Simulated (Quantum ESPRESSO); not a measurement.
Run report: BaF2, fields calculation (part 1 of 4)

BaF2 (Fm-3m, 3 atoms in the cell), computed with Kohn-Sham DFT of a periodic cell, PBEsol with D3(BJ), JTH 2.0 LDA, no spin polarisation (Quantum ESPRESSO 7.5).

The structure derives from an entry of the Crystallography Open Database.

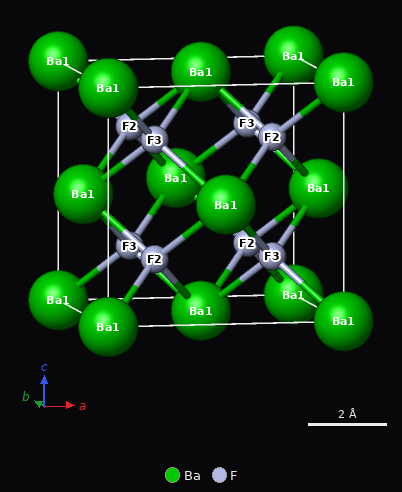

*The structure as given in the input (ball-and-stick view of the cell 4 times as large as that of the calculation, set on its symmetry axes, seen slightly off an axis; atoms are numbered from 1 in the order of the input). An atom can appear more than once, as a periodic image.*

Near neighbours in the periodic cell (some may lie outside the picture): Ba has 8 F at 2.68 Å; F has 4 Ba at 2.68 Å.

Summary:

```tsv
quantity	value
outcome	converged
space group (tolerance 0.01 Å)	Fm-3m (225)
electrons treated	24
free energy	−7451.5911 eV
Fermi energy	5.799 eV
gap on the k-point mesh	6.64 eV
pressure	−4.19 GPa
largest force (length of the vector)	under 0.001 eV/Å
hardware	1 thread of Intel Xeon @ 2.80GHz (Skylake/Cascade Lake), 24 GiB of memory available, shared host
wall time	19 s
peak memory	0.14 GiB
```

Settings chosen away from the usual ones: verbose set to true; smearing set to tetrahedra (from cold); width removed; diago_david_ndim set to 4. Further notes kept with the run: potentials made for another functional. Notes on the run: BEWARE:  force calculation with tetrahedra (not recommanded); BEWARE: stress calculation with tetrahedra (not recommanded); negative rho. Points of doubt noted for this run: potentials made for another functional.

Input:
```
&CONTROL
  calculation = 'scf'
  prefix = 'pwscf'
  outdir = './tmp'
  pseudo_dir = './pseudo'
  tprnfor = .true.
  tstress = .true.
  disk_io = 'low'
  verbosity = 'high'
/
&SYSTEM
  space_group = 225
  A = 6.2001
  nat = 2
  ntyp = 2
  ecutwfc = 36
  ecutrho = 216
  nbnd = 19
  input_dft = 'pbesol'
  occupations = 'tetrahedra'
  vdw_corr = 'grimme-d3'
  dftd3_version = 4
/
&ELECTRONS
  conv_thr = 6d-10
  electron_maxstep = 120
  mixing_beta = 0.5
  diago_david_ndim = 4
/
ATOMIC_SPECIES
Ba   137.3270 Ba.LDA_PW-JTH.UPF
F     18.9984 F.LDA_PW-JTH.UPF
ATOMIC_POSITIONS crystal_sg
Ba     0.0000000000    0.0000000000    0.0000000000
F      0.2500000000    0.2500000000    0.7500000000
K_POINTS automatic
8 8 8 0 0 0
```

File pp_density.in:
```
&INPUTPP
  prefix = 'pwscf'
  outdir = './tmp'
  filplot = 'density.dat'
  plot_num = 0
/
&PLOT
  nfile = 1
  filepp(1) = 'density.dat'
  iflag = 3
  output_format = 6
  fileout = 'density.cube'
/
```

File pp_potential.in:
```
&INPUTPP
  prefix = 'pwscf'
  outdir = './tmp'
  filplot = 'potential.dat'
  plot_num = 11
/
&PLOT
  nfile = 1
  filepp(1) = 'potential.dat'
  iflag = 3
  output_format = 6
  fileout = 'potential.cube'
/
```

File pp_potential_ks.in:
```
&INPUTPP
  prefix = 'pwscf'
  outdir = './tmp'
  filplot = 'potential_ks.dat'
  plot_num = 1
/
&PLOT
  nfile = 1
  filepp(1) = 'potential_ks.dat'
  iflag = 3
  output_format = 6
  fileout = 'potential_ks.cube'
/
```

Launched with:
```bash
OMP_NUM_THREADS=1 pw.x -in pw.in > pw.out
OMP_NUM_THREADS=1 pp.x -in pp_density.in > pp_density.out
OMP_NUM_THREADS=1 pp.x -in pp_potential.in > pp_potential.out
OMP_NUM_THREADS=1 pp.x -in pp_potential_ks.in > pp_potential_ks.out
```

Output:
```
This program is part of the open-source Quantum ESPRESSO suite
     for quantum simulation of materials; please cite
         "P. Giannozzi et al., J. Phys.:Condens. Matter 21 395502 (2009);
         "P. Giannozzi et al., J. Phys.:Condens. Matter 29 465901 (2017);
         "P. Giannozzi et al., J. Chem. Phys. 152 154105 (2020);
          URL
     in publications or presentations arising from this work. More details at

     Message from routine iosys:
     BEWARE:  force calculation with tetrahedra (not recommanded)
     Message from routine iosys:
     BEWARE: stress calculation with tetrahedra (not recommanded)
     file Ba.LDA_PW-JTH.UPF: wavefunction(s)  5S 6S 5P 0P 5D 0D renormalized
     file F.LDA_PW-JTH.UPF: wavefunction(s)  0S 2P 0P renormalized

     IMPORTANT: XC functional enforced from input :
     Exchange-correlation= PBESOL
                           (   1   4  10   8   0   0   0)
     Any further DFT definition will be discarded
     Please, verify this is what you really want

     G-vector sticks info
     --------------------
     sticks:   dense  smooth     PW     G-vecs:    dense   smooth      PW
     Sum        1027     673    211                21595    11791    2085

     Using Slab Decomposition

     bravais-lattice index     =            2
     lattice parameter (alat)  =      11.7165  a.u.
     unit-cell volume          =     402.0987 (a.u.)^3
     number of atoms/cell      =            3
     number of atomic types    =            2
     number of electrons       =        24.00
     number of Kohn-Sham states=           19
     kinetic-energy cutoff     =      36.0000  Ry
     charge density cutoff     =     216.0000  Ry
     scf convergence threshold =      6.0E-10
     mixing beta               =       0.5000
     number of iterations used =            8  plain     mixing
     Exchange-correlation= PBESOL
                           (   1   4  10   8   0   0   0)

     celldm(1)=  11.716491  celldm(2)=   0.000000  celldm(3)=   0.000000
     celldm(4)=   0.000000  celldm(5)=   0.000000  celldm(6)=   0.000000

     crystal axes: (cart. coord. in units of alat)
               a(1) = (  -0.500000   0.000000   0.500000 )
               a(2) = (   0.000000   0.500000   0.500000 )
               a(3) = (  -0.500000   0.500000   0.000000 )

     reciprocal axes: (cart. coord. in units 2 pi/alat)
               b(1) = ( -1.000000 -1.000000  1.000000 )
               b(2) = (  1.000000  1.000000  1.000000 )
               b(3) = ( -1.000000  1.000000 -1.000000 )

     PseudoPot. # 1 for Ba read from file:
     Ba.LDA_PW-JTH.UPF
     Pseudo is Projector augmented-wave + core cor, Zval = 10.0
     Generated using ATOMPAW code
     Shape of augmentation charge: SINC**2
     Using radial grid of 1099 points,  6 beta functions with:
                l(1) =   0
                l(2) =   0
                l(3) =   1
                l(4) =   1
                l(5) =   2
                l(6) =   2
     Q(r) pseudized with 0 coefficients

     PseudoPot. # 2 for F  read from file:
     F.LDA_PW-JTH.UPF
     Pseudo is Projector augmented-wave + core cor, Zval =  7.0
     Generated using ATOMPAW code
     Shape of augmentation charge: SINC**2
     Using radial grid of  953 points,  4 beta functions with:
                l(1) =   0
                l(2) =   0
                l(3) =   1
                l(4) =   1
     Q(r) pseudized with 0 coefficients

     atomic species   valence    mass     pseudopotential
     Ba               10.00   137.32700     Ba( 1.00)
     F                 7.00    18.99840     F ( 1.00)

     48 Sym. Ops., with inversion, found

                                    s                        frac. trans.

      isym =  1     identity

 cryst.   s( 1) = (     1          0          0      )
                  (     0          1          0      )
                  (     0          0          1      )

 cart.    s( 1) = (  1.0000000  0.0000000  0.0000000 )
                  (  0.0000000  1.0000000  0.0000000 )
                  (  0.0000000  0.0000000  1.0000000 )

      isym =  2     180 deg rotation - cart. axis [0,0,1]

 cryst.   s( 2) = (     0          1         -1      )
                  (     1          0         -1      )
                  (     0          0         -1      )

 cart.    s( 2) = ( -1.0000000  0.0000000  0.0000000 )
                  (  0.0000000 -1.0000000  0.0000000 )
                  (  0.0000000  0.0000000  1.0000000 )

      isym =  3     180 deg rotation - cart. axis [0,1,0]

 cryst.   s( 3) = (    -1          0          0      )
                  (    -1          0          1      )
                  (    -1          1          0      )

 cart.    s( 3) = ( -1.0000000  0.0000000  0.0000000 )
                  (  0.0000000  1.0000000  0.0000000 )
                  (  0.0000000  0.0000000 -1.0000000 )

      isym =  4     180 deg rotation - cart. axis [1,0,0]

 cryst.   s( 4) = (     0         -1          1      )
                  (     0         -1          0      )
                  (     1         -1          0      )

 cart.    s( 4) = (  1.0000000  0.0000000  0.0000000 )
                  (  0.0000000 -1.0000000  0.0000000 )
                  (  0.0000000  0.0000000 -1.0000000 )

      isym =  5     180 deg rotation - cart. axis [1,1,0]

 cryst.   s( 5) = (     0         -1          0      )
                  (    -1          0          0      )
                  (     0          0         -1      )

 cart.    s( 5) = (  0.0000000  1.0000000  0.0000000 )
                  (  1.0000000  0.0000000  0.0000000 )
                  (  0.0000000  0.0000000 -1.0000000 )

      isym =  6     180 deg rotation - cart. axis [1,-1,0]

 cryst.   s( 6) = (    -1          0          1      )
                  (     0         -1          1      )
                  (     0          0          1      )

 cart.    s( 6) = (  0.0000000 -1.0000000  0.0000000 )
                  ( -1.0000000  0.0000000  0.0000000 )
                  (  0.0000000  0.0000000 -1.0000000 )

      isym =  7      90 deg rotation - cart. axis [0,0,-1]

 cryst.   s( 7) = (     0          1          0      )
                  (     0          1         -1      )
                  (    -1          1          0      )

 cart.    s( 7) = (  0.0000000  1.0000000  0.0000000 )
                  ( -1.0000000  0.0000000  0.0000000 )
                  (  0.0000000  0.0000000  1.0000000 )

      isym =  8      90 deg rotation - cart. axis [0,0,1]

 cryst.   s( 8) = (     1          0         -1      )
                  (     1          0          0      )
                  (     1         -1          0      )

 cart.    s( 8) = (  0.0000000 -1.0000000  0.0000000 )
                  (  1.0000000  0.0000000  0.0000000 )
                  (  0.0000000  0.0000000  1.0000000 )

      isym =  9     180 deg rotation - cart. axis [1,0,1]

 cryst.   s( 9) = (    -1          0          0      )
                  (     0          0         -1      )
                  (     0         -1          0      )

 cart.    s( 9) = (  0.0000000  0.0000000  1.0000000 )
                  (  0.0000000 -1.0000000  0.0000000 )
                  (  1.0000000  0.0000000  0.0000000 )

      isym = 10     180 deg rotation - cart. axis [-1,0,1]

 cryst.   s(10) = (     1          0          0      )
                  (     1         -1          0      )
                  (     1          0         -1      )

 cart.    s(10) = (  0.0000000  0.0000000 -1.0000000 )
                  (  0.0000000 -1.0000000  0.0000000 )
                  ( -1.0000000  0.0000000  0.0000000 )

      isym = 11      90 deg rotation - cart. axis [0,1,0]

 cryst.   s(11) = (     0          1         -1      )
                  (    -1          1          0      )
                  (     0          1          0      )

 cart.    s(11) = (  0.0000000  0.0000000  1.0000000 )
                  (  0.0000000  1.0000000  0.0000000 )
                  ( -1.0000000  0.0000000  0.0000000 )

      isym = 12      90 deg rotation - cart. axis [0,-1,0]

 cryst.   s(12) = (     0         -1          1      )
                  (     0          0          1      )
                  (    -1          0          1      )

 cart.    s(12) = (  0.0000000  0.0000000 -1.0000000 )
                  (  0.0000000  1.0000000  0.0000000 )
                  (  1.0000000  0.0000000  0.0000000 )

      isym = 13     180 deg rotation - cart. axis [0,1,1]

 cryst.   s(13) = (    -1          1          0      )
                  (     0          1          0      )
                  (     0          1         -1      )

 cart.    s(13) = ( -1.0000000  0.0000000  0.0000000 )
                  (  0.0000000  0.0000000  1.0000000 )
                  (  0.0000000  1.0000000  0.0000000 )

      isym = 14     180 deg rotation - cart. axis [0,1,-1]

 cryst.   s(14) = (     0          0         -1      )
                  (     0         -1          0      )
                  (    -1          0          0      )

 cart.    s(14) = ( -1.0000000  0.0000000  0.0000000 )
                  (  0.0000000  0.0000000 -1.0000000 )
                  (  0.0000000 -1.0000000  0.0000000 )

      isym = 15      90 deg rotation - cart. axis [-1,0,0]

 cryst.   s(15) = (     0          0          1      )
                  (    -1          0          1      )
                  (     0         -1          1      )

 cart.    s(15) = (  1.0000000  0.0000000  0.0000000 )
                  (  0.0000000  0.0000000  1.0000000 )
                  (  0.0000000 -1.0000000  0.0000000 )

      isym = 16      90 deg rotation - cart. axis [1,0,0]

 cryst.   s(16) = (     1         -1          0      )
                  (     1          0         -1      )
                  (     1          0          0      )

 cart.    s(16) = (  1.0000000  0.0000000  0.0000000 )
                  (  0.0000000  0.0000000 -1.0000000 )
                  (  0.0000000  1.0000000  0.0000000 )

      isym = 17     120 deg rotation - cart. axis [-1,-1,-1]

 cryst.   s(17) = (    -1          0          1      )
                  (    -1          1          0      )
                  (    -1          0          0      )

 cart.    s(17) = (  0.0000000  1.0000000  0.0000000 )
                  (  0.0000000  0.0000000  1.0000000 )
                  (  1.0000000  0.0000000  0.0000000 )

      isym = 18     120 deg rotation - cart. axis [-1,1,1]

 cryst.   s(18) = (     0          1          0      )
                  (     0          0          1      )
                  (     1          0          0      )

 cart.    s(18) = (  0.0000000 -1.0000000  0.0000000 )
                  (  0.0000000  0.0000000  1.0000000 )
                  ( -1.0000000  0.0000000  0.0000000 )

      isym = 19     120 deg rotation - cart. axis [1,1,-1]

 cryst.   s(19) = (     1          0         -1      )
                  (     0          0         -1      )
                  (     0          1         -1      )

 cart.    s(19) = (  0.0000000  1.0000000  0.0000000 )
                  (  0.0000000  0.0000000 -1.0000000 )
                  ( -1.0000000  0.0000000  0.0000000 )

      isym = 20     120 deg rotation - cart. axis [1,-1,1]

 cryst.   s(20) = (     0         -1          0      )
                  (     1         -1          0      )
                  (     0         -1          1      )

 cart.    s(20) = (  0.0000000 -1.0000000  0.0000000 )
                  (  0.0000000  0.0000000 -1.0000000 )
                  (  1.0000000  0.0000000  0.0000000 )

      isym = 21     120 deg rotation - cart. axis [1,1,1]

 cryst.   s(21) = (     0          0         -1      )
                  (     0          1         -1      )
                  (     1          0         -1      )

 cart.    s(21) = (  0.0000000  0.0000000  1.0000000 )
                  (  1.0000000  0.0000000  0.0000000 )
                  (  0.0000000  1.0000000  0.0000000 )

      isym = 22     120 deg rotation - cart. axis [-1,1,-1]

 cryst.   s(22) = (    -1          1          0      )
                  (    -1          0          0      )
                  (    -1          0          1      )

 cart.    s(22) = (  0.0000000  0.0000000  1.0000000 )
                  ( -1.0000000  0.0000000  0.0000000 )
                  (  0.0000000 -1.0000000  0.0000000 )

      isym = 23     120 deg rotation - cart. axis [1,-1,-1]

 cryst.   s(23) = (     0          0          1      )
                  (     1          0          0      )
                  (     0          1          0      )

 cart.    s(23) = (  0.0000000  0.0000000 -1.0000000 )
                  ( -1.0000000  0.0000000  0.0000000 )
                  (  0.0000000  1.0000000  0.0000000 )

      isym = 24     120 deg rotation - cart. axis [-1,-1,1]

 cryst.   s(24) = (     1         -1          0      )
                  (     0         -1          1      )
                  (     0         -1          0      )

 cart.    s(24) = (  0.0000000  0.0000000 -1.0000000 )
                  (  1.0000000  0.0000000  0.0000000 )
                  (  0.0000000 -1.0000000  0.0000000 )

      isym = 25     inversion

 cryst.   s(25) = (    -1          0          0      )
                  (     0         -1          0      )
                  (     0          0         -1      )

 cart.    s(25) = ( -1.0000000  0.0000000  0.0000000 )
                  (  0.0000000 -1.0000000  0.0000000 )
                  (  0.0000000  0.0000000 -1.0000000 )

      isym = 26     inv. 180 deg rotation - cart. axis [0,0,1]

 cryst.   s(26) = (     0         -1          1      )
                  (    -1          0          1      )
                  (     0          0          1      )

 cart.    s(26) = (  1.0000000  0.0000000  0.0000000 )
                  (  0.0000000  1.0000000  0.0000000 )
                  (  0.0000000  0.0000000 -1.0000000 )

      isym = 27     inv. 180 deg rotation - cart. axis [0,1,0]

 cryst.   s(27) = (     1          0          0      )
                  (     1          0         -1      )
                  (     1         -1          0      )

 cart.    s(27) = (  1.0000000  0.0000000  0.0000000 )
                  (  0.0000000 -1.0000000  0.0000000 )
                  (  0.0000000  0.0000000  1.0000000 )

      isym = 28     inv. 180 deg rotation - cart. axis [1,0,0]

 cryst.   s(28) = (     0          1         -1      )
                  (     0          1          0      )
                  (    -1          1          0      )

 cart.    s(28) = ( -1.0000000  0.0000000  0.0000000 )
                  (  0.0000000  1.0000000  0.0000000 )
                  (  0.0000000  0.0000000  1.0000000 )

      isym = 29     inv. 180 deg rotation - cart. axis [1,1,0]

 cryst.   s(29) = (     0          1          0      )
                  (     1          0          0      )
                  (     0          0          1      )

 cart.    s(29) = (  0.0000000 -1.0000000  0.0000000 )
                  ( -1.0000000  0.0000000  0.0000000 )
                  (  0.0000000  0.0000000  1.0000000 )

      isym = 30     inv. 180 deg rotation - cart. axis [1,-1,0]

 cryst.   s(30) = (     1          0         -1      )
                  (     0          1         -1      )
                  (     0          0         -1      )

 cart.    s(30) = (  0.0000000  1.0000000  0.0000000 )
                  (  1.0000000  0.0000000  0.0000000 )
                  (  0.0000000  0.0000000  1.0000000 )

      isym = 31     inv.  90 deg rotation - cart. axis [0,0,-1]

 cryst.   s(31) = (     0         -1          0      )
                  (     0         -1          1      )
                  (     1         -1          0      )

 cart.    s(31) = (  0.0000000 -1.0000000  0.0000000 )
                  (  1.0000000  0.0000000  0.0000000 )
                  (  0.0000000  0.0000000 -1.0000000 )

      isym = 32     inv.  90 deg rotation - cart. axis [0,0,1]

 cryst.   s(32) = (    -1          0          1      )
                  (    -1          0          0      )
                  (    -1          1          0      )

 cart.    s(32) = (  0.0000000  1.0000000  0.0000000 )
                  ( -1.0000000  0.0000000  0.0000000 )
                  (  0.0000000  0.0000000 -1.0000000 )

      isym = 33     inv. 180 deg rotation - cart. axis [1,0,1]

 cryst.   s(33) = (     1          0          0      )
                  (     0          0          1      )
                  (     0          1          0      )

 cart.    s(33) = (  0.0000000  0.0000000 -1.0000000 )
                  (  0.0000000  1.0000000  0.0000000 )
                  ( -1.0000000  0.0000000  0.0000000 )

      isym = 34     inv. 180 deg rotation - cart. axis [-1,0,1]

 cryst.   s(34) = (    -1          0          0      )
                  (    -1          1          0      )
                  (    -1          0          1      )

 cart.    s(34) = (  0.0000000  0.0000000  1.0000000 )
                  (  0.0000000  1.0000000  0.0000000 )
                  (  1.0000000  0.0000000  0.0000000 )

      isym = 35     inv.  90 deg rotation - cart. axis [0,1,0]

 cryst.   s(35) = (     0         -1          1      )
                  (     1         -1          0      )
                  (     0         -1          0      )

 cart.    s(35) = (  0.0000000  0.0000000 -1.0000000 )
                  (  0.0000000 -1.0000000  0.0000000 )
                  (  1.0000000  0.0000000  0.0000000 )

      isym = 36     inv.  90 deg rotation - cart. axis [0,-1,0]

 cryst.   s(36) = (     0          1         -1      )
                  (     0          0         -1      )
                  (     1          0         -1      )
```
